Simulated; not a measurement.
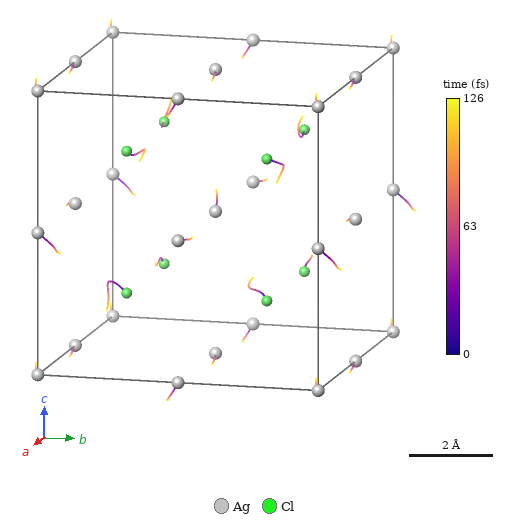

Molecular dynamics of a 16-atom cell of AgCl (set up in Pm-3m), 126 fs long. Lines trace each atom's path, coloured by time; spheres stand at the starting positions. Seen slightly off an axis in the simulation cell.

Computed with an electronic-structure code, DFT PBE+D3(BJ), scalar-relativistic, plane waves, PAW. Settings: plane-wave cutoff 420 eV; k-point mesh 2 × 2 × 2; Fermi-Dirac smearing 0.155 eV; volume 1.06 times that of the reference cell; Nosé-Hoover thermostat (NVT); set temperature 1800 K; time step 3 fs.

Question: Describe the motion.

Answer: Root-mean-square distances from the starting positions over the second half, with the common drift of all atoms taken out: Cl 0.83 Å, Ag 0.50 Å. The run lasts only 126 fs, too short to tell vibration from diffusion.

Run time: the PBE+D3(BJ) dynamics run behind this (16 atoms in its input) took 3.1 min on 4 threads (processor not recorded). The program was a development build.
